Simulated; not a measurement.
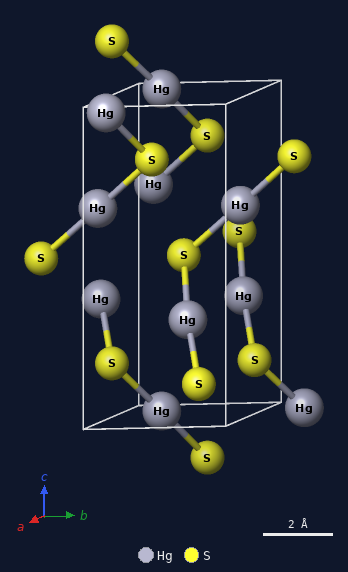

Crystalline HgS (set up in P3_221), before the relaxation. Style: ball-and-stick. Shown: the cell of the calculation, slightly off an axis.

Case: volume × 0.94, shape and atoms relaxed.

The calculation used DFT r2SCAN, scalar-relativistic, plane waves, PAW.

The input:
```yaml
crystal:
  lattice:
    - [4.165132196, 0.0, 0.0]
    - [-2.082566098, 3.6071102919, 0.0]
    - [0.0, 0.0, 9.4906336525]
  atoms:
    - { symbol: Hg, position: [0.7349651612, 0.0, 0.6666666667] }
    - { symbol: Hg, position: [0.0, 0.7349651612, 0.3333333333] }
    - { symbol: Hg, position: [0.2650348388, 0.2650348388, 0.0] }
    - { symbol: S, position: [0.4818567168, 0.0, 0.1666666667] }
    - { symbol: S, position: [0.0, 0.4818567168, 0.8333333333] }
    - { symbol: S, position: [0.5181432832, 0.5181432832, 0.5] }
basis:
  ecutwfc: 500
kpoints:
  mp_grid: { grid: [12, 12, 4] }
hamiltonian:
  xc: r2scan
scf:
  occupations: { method: gaussian, width: 0.02 }
output:
  forces: true
  stress: true
  eigenvalues: true
relax:
  adjacent_minimum: "off"
  f_tol: 0.01
  max_steps: 30
  cell: { stress_tol: 0.1, fix: [volume] }
```

Run as
```bash
dft run input.yaml --threads 1 --pin off --max-ram 2560MiB --backend cpu --events-out ev --progress --plain --runs-dir out
```

### What does the optimiser find from here?

The largest moves relative to the cell, 0.047 Å, are those of Hg1, Hg2 and Hg3. Hg2 goes along −b. Largest moves by element: Hg 0.047 Å, S 0.042 Å. The drawn cell changes at constant volume: a = b 4.165 → 4.156 Å (−0.2 %), c 9.491 → 9.533 Å (+0.5 %). Some distances before and after: Hg1–S5 2.352 → 2.382 Å. The space group stays P3_221 (No. 154). Over 3 accepted moves (4 points after the start) the energy falls by 3.4 meV per atom. Largest force component: 0.28 eV/Å at the start, 0.0024 eV/Å at the end. Pressure: 2.87 GPa at the start and 1.38 GPa at the end. The SCF was repeated once at an unchanged geometry on a basis and grid sized afresh for the cell, which shifted the energy by less than 0.05 meV per atom at most.

Cost: the r2SCAN fixed-volume relaxation behind this (6 atoms in its input) needed 3.6 min (wall time) on one thread of Intel Xeon Platinum 8488C (Sapphire Rapids), with a peak memory of 0.92 GiB. The host was shared, so the time is rough. The program was a development build.
